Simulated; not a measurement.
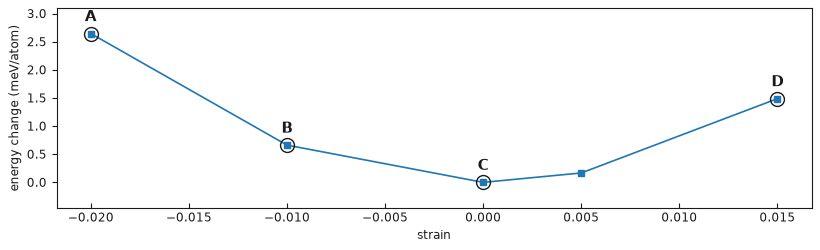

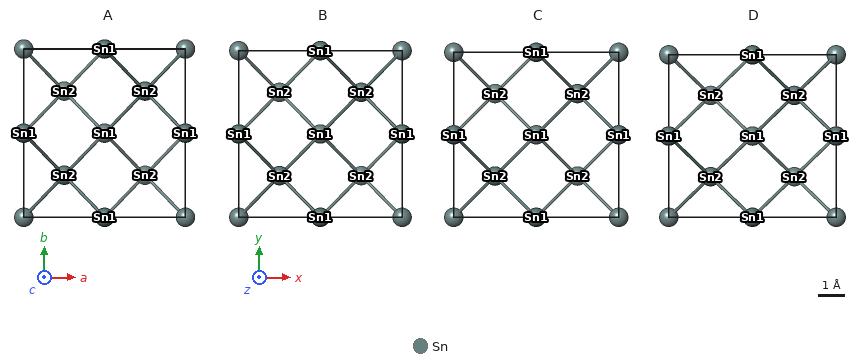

A scan of solid Sn (Fd-3m): the cell is strained along x and oppositely along y, with the atoms kept at their fractional coordinates. x, y and z are the Cartesian axes of the input. The lettered frames are marked on the plot. Style: ball-and-stick. Shown: the conventional cell (4 times the calculation's cell), along the c axis. Lengths and directions refer to the drawn axes.

Method: DFT PBEsol, scalar-relativistic, plane waves, PAW. Settings: plane-wave cutoff 420 eV; k-point mesh 12 × 12 × 12; occupations gaussian; smearing width 0.15 eV; no spin polarisation. Energies (free energies at the smearing named) are counted from the cell as listed in its source, which wasn't relaxed.

> Read off the main features of the energy profile.

Of the computed points the lowest is at the strain 0.00, 0.00 meV/atom. The unrelaxed reference is under a pressure of 1.0 GPa. The distortion takes the space group from Fd-3m to Fddd. At the strain −0.02 the cell of the drawing goes a 6.491 → 6.361 Å, b 6.491 → 6.621 Å.

Timing: 5 of the runs behind this (PBEsol single point; inputs of 2 atoms) took 4.8 to 34 s of wall time each (median 33 s), on one thread of Intel Xeon at 2.7 GHz (where recorded). Some hosts were shared, and the program was a development build.
